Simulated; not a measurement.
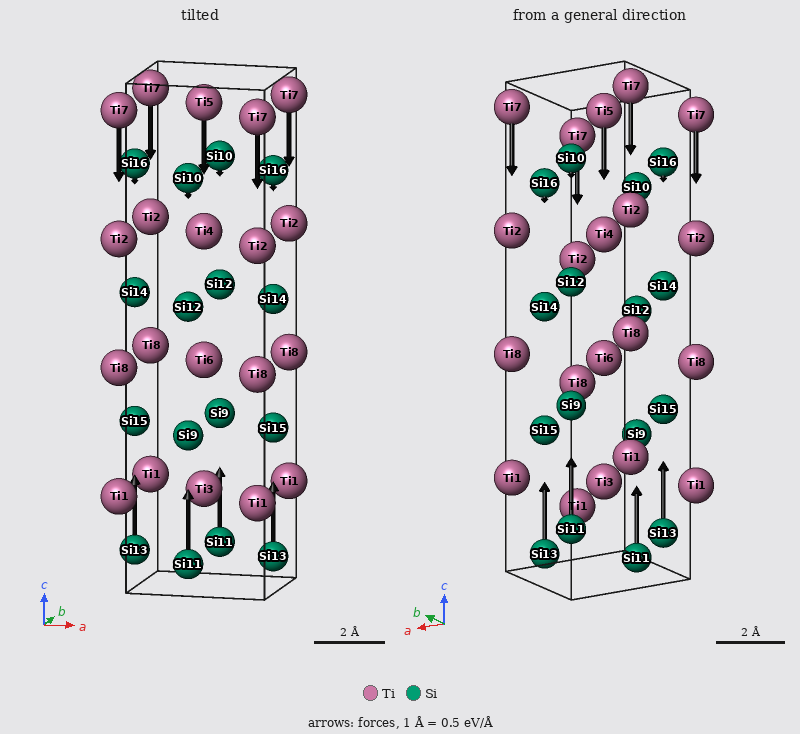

Crystal structure, spheres-only style, seen slightly off an axis and from a general direction. The frame is the simulation cell; atoms at its boundary are shown with their periodic copies. The arrows are the computed forces on the atoms.

System: TiSi. Electronic-structure method: DFT PBEsol, scalar-relativistic, plane waves, PAW. Parameters: a 420 eV plane-wave basis, a 9×11×3 grid in reciprocal space, Gaussian smearing of 0.15 eV, no spin polarisation.

**Are the forces small enough to call this converged?**

No. The atoms still feel forces of up to about 0.9 eV/Å, far above a usual threshold of 0.01 to 0.03 eV/Å.

The cell started as a structure as deposited in the Crystallography Open Database. The crystal was then opened or pressed together across a cut. It was the input of a calculation with the program.

The PBEsol single point behind this (16 atoms in its input) took 23 s of wall time on 2 threads of Intel Xeon 6975P-C (Granite Rapids), with a peak memory of 1.1 GiB. The host was shared, and the program was a development build.
